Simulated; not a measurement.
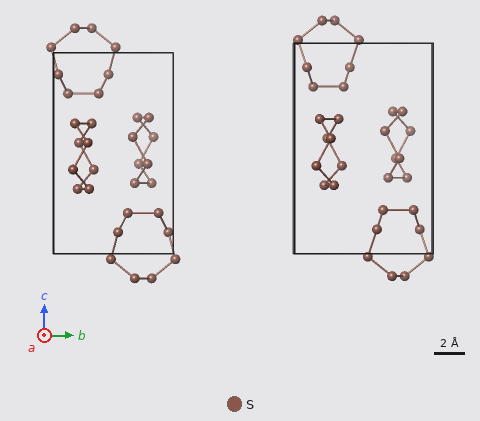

Two geometries of solid S (set up in P2/c), drawn at one scale. One is the start of a relaxation, the other its converged end. A ball-and-stick model of the reduced cell, seen along the a axis. Lengths and directions refer to the drawn axes.

These are results of an electronic-structure code, DFT PBE, scalar-relativistic, plane waves, PAW, not measurements. Set-up: plane-wave cutoff 420 eV; k-point mesh 4 × 2 × 4; occupations gaussian; smearing width 0.02 eV; no spin polarisation; cell and atoms relaxed; force threshold 0.005 eV/Å; at most 80 steps.

### Which of the two is the end point?

The right one is the relaxed one. The largest moves relative to the cell, 0.58 Å, are those of S atoms. Cell: a 8.429 → 9.247 Å (+9.7 %), b 8.601 → 9.857 Å (+14.6 %), c 13.381 → 14.037 Å (+4.9 %), γ 112.0° → 110.0°. Volume +33.7 %. Some distances before and after: S–S 2.044 → 2.070 Å. The space group stays P2/c (No. 13). After 19 accepted moves (24 points after the start) the energy has fallen by 18.6 meV per atom. The largest force component goes from 0.33 to 0.003 eV/Å. Pressure: 1.96 GPa at the start and 0.00 GPa at the end. The line search rejected the trial steps at points 10, 13, 19 of the run, counted from 0. At 2 points the geometry stayed and the basis and grid were re-selected for the new cell (energy shift of 1.2 meV per atom at most each time).

Timing: the PBE cell relaxation behind this (32 atoms in its input) took 19 min of wall time on 2 threads (processor not recorded). The program was a development build.
